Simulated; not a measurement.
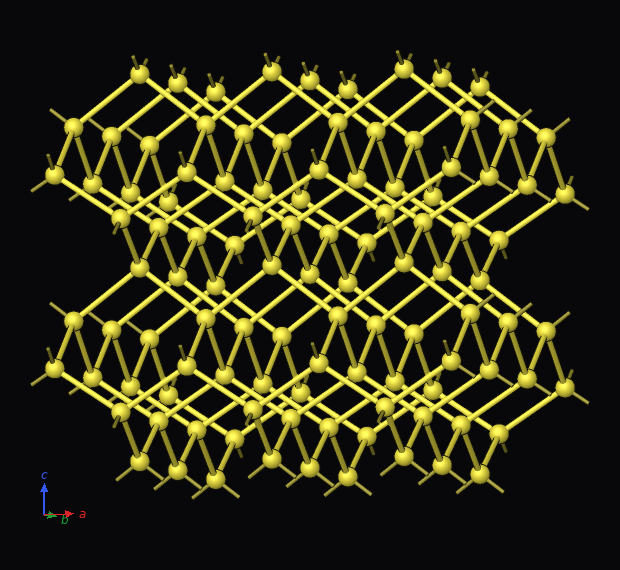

A cut-out of a periodic net derived from a crystal structure. Nodes are coloured by topological kind. Edges to nodes outside the piece are drawn as stubs.

What net is this?

A uninodal 4-connected, three-periodic net. It is the dia net, known from diamond, zinc blende and cristobalite.

Give point symbol and coordination sequence.

6^6, sequence 4, 12, 24, 42, 64, 92.

Where the net comes from. InGaAs2 (space group P-4m2, No. 115): the input geometry of an electronic-structure calculation (not necessarily at equilibrium). Bonds are taken as As–Ga below 2.8 Å and As–In below 3 Å. Simplification: prune 0- and 1-connected atoms, fold 2-connected ones into links. In, Ga and As are 4-connected nodes.

Run time: the PBE single point behind this (4 atoms in its input) took 20 s (wall time) on one thread (processor not recorded). The program was a development build.
